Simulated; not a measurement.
SrP₂Rh₂: several calculations on one system

**1. Relaxation**

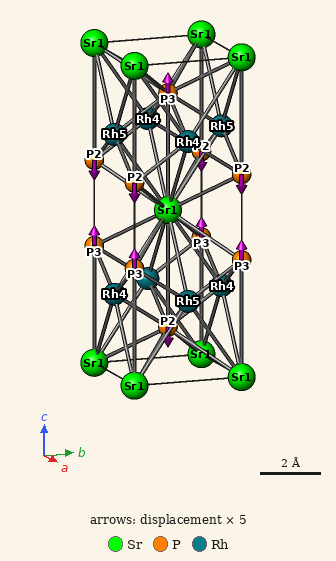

A relaxation of solid SrP₂Rh₂ (set up in I4/mmm). The starting structure is drawn; purple arrows show the displacements (the part carried along by the change of the cell is left out), magnified 5 times.

The picture is a ball-and-stick view of the conventional cell (2 times the calculation's cell), seen slightly off an axis. Lengths and directions refer to the drawn axes.

Case: volume × 0.88, shape and atoms relaxed.

All numbers below come from DFT PBE, scalar-relativistic, plane waves, PAW. Set-up: plane-wave cutoff 420 eV; k-point mesh 12 × 12 × 12; occupations gaussian; smearing width 0.1 eV; no spin polarisation; cell relaxed at fixed volume; force threshold 0.01 eV/Å; at most 30 steps.

> Atoms of which element are displaced furthest, and by how much?

Phosphorus: up to 0.15 Å, against 0.00 Å for rhodium.

> Describe the change and its energy.

The energy falls by 21.3 meV per atom in 6 accepted moves (8 points after the start). The largest force component goes from 0.47 to 0.0072 eV/Å. The pressure goes from 14.86 to 3.55 GPa. The line search rejected the trial step at point 5 of the run, counted from 0. At 1 point the geometry stayed and the basis and grid were re-selected for the new cell (energy shift of 0.4 meV per atom at most each time). The largest moves relative to the cell, 0.15 Å, are those of P2 and P3. P3 goes along +c. Rh and Sr stay in place. The drawn cell changes at constant volume: a = b 3.857 → 4.067 Å (+5.4 %), c 11.034 → 9.925 Å (−10.0 %). Among the contacts that change: P2–P3 2.955 → 2.367 Å, Sr1–P2 4.040 → 3.779 Å, Sr1–Rh4 3.366 → 3.208 Å, Rh4–Rh5 2.727 → 2.876 Å. The space group stays I4/mmm (No. 139). The run took of the order of 3 core-minutes on a shared host.

**2. Relaxation**

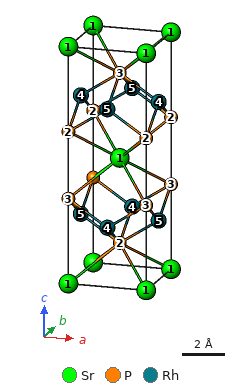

Starting structure of a crystal of SrP$_{2}$Rh$_{2}$ (set up in I4/mmm). A ball-and-stick model of the conventional cell (2 times the calculation's cell), seen slightly off an axis. Lengths and directions refer to the drawn axes.

Case: volume × 0.97, shape and atoms relaxed.

Level of theory: DFT PBE, scalar-relativistic, plane waves, PAW.

Input file:
```yaml
crystal:
  lattice:
    - [-1.9575610703, 1.9575610703, 5.9018046296]
    - [1.9575610703, -1.9575610703, 5.9018046296]
    - [1.9575610703, 1.9575610703, -5.9018046296]
  atoms:
    - { symbol: Sr, position: [0.0, 0.0, 0.0] }
    - { symbol: P, position: [0.6414209606, 0.6414209606, 0.0] }
    - { symbol: P, position: [0.3585790394, 0.3585790394, 0.0] }
    - { symbol: Rh, position: [0.25, 0.75, 0.5] }
    - { symbol: Rh, position: [0.75, 0.25, 0.5] }
basis:
  ecutwfc: 420
kpoints:
  mp_grid: { grid: [12, 12, 12] }
hamiltonian:
  xc: pbe
scf:
  occupations: { method: gaussian, width: 0.1 }
output:
  forces: true
  stress: true
  eigenvalues: true
relax:
  adjacent_minimum: "off"
  f_tol: 0.01
  max_steps: 30
  cell: { stress_tol: 0.1, fix: [volume] }
```

Question: Where does the relaxation end?

Answer: The largest moves relative to the cell, 0.026 Å, are those of P2 and P3. P2 goes along −c. Rh and Sr stay in place. The drawn cell changes at constant volume: a = b 3.915 → 3.933 Å (+0.5 %), c 11.804 → 11.696 Å (−0.9 %). Some distances before and after: P2–Rh4 2.340 → 2.355 Å, Rh4–Rh5 2.768 → 2.781 Å, Sr1–P2 3.233 → 3.222 Å. The space group stays I4/mmm (No. 139). The energy falls by 12.3 meV per cell of the calculation in 2 accepted moves (3 points after the start). Largest force component: 0.39 eV/Å at the start, 0.002 eV/Å at the end. Pressure: 4.10 GPa at the start and 2.66 GPa at the end. The SCF was repeated once at an unchanged geometry on a basis and grid sized afresh for the cell, which shifted the energy by less than 0.05 meV per cell of the calculation at most.

The end point in the same view:

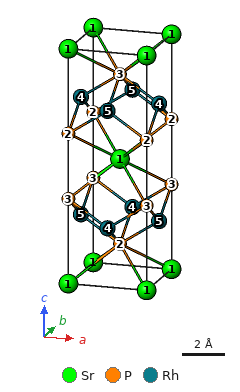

**3. A change**

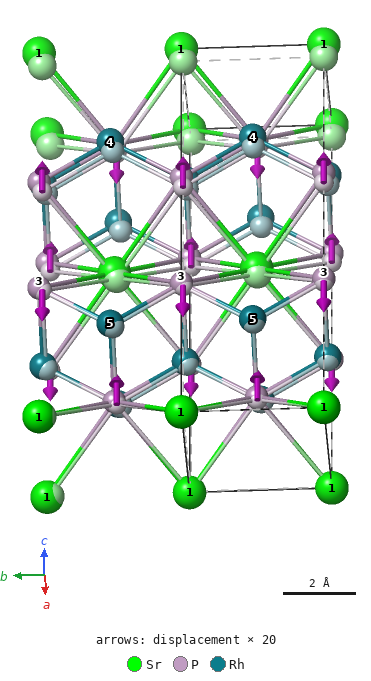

A crystal of SrP2Rh2 (set up in I4/mmm), drawn pale, and a changed version of it, drawn solid. The purple arrows show how the atoms are displaced (without the part that the change of the cell carries along), magnified 20 times. A ball-and-stick model of the conventional cell (2 times the calculation's cell), repeated 1 × 2 × 1 with one cell outlined, seen from a free direction. Lengths and directions refer to the drawn axes.

Method: DFT PBE, scalar-relativistic, plane waves, PAW. Set-up: plane-wave cutoff 420 eV; k-point mesh 12 × 12 × 12; occupations gaussian; smearing width 0.1 eV; no spin polarisation.

Describe the change and its computed effect.

The volume is changed by +6.0 %. The cell's shape and the atoms are relaxed at that volume. It costs 15.8 meV per atom. The pressure goes from 0.0 to −4.2 GPa. Cell: a = b 3.955 → 4.000 Å (+1.1 %), c 11.924 → 12.355 Å (+3.6 %). Volume +6.0 %. The largest moves relative to the cell, 0.053 Å, are those of P atoms. Rh and Sr stay in place. Near-neighbour distances before and after: P–Sr 3.266 → 3.353 Å, P–Rh 2.364 → 2.379 Å. The space group stays I4/mmm (No. 139).
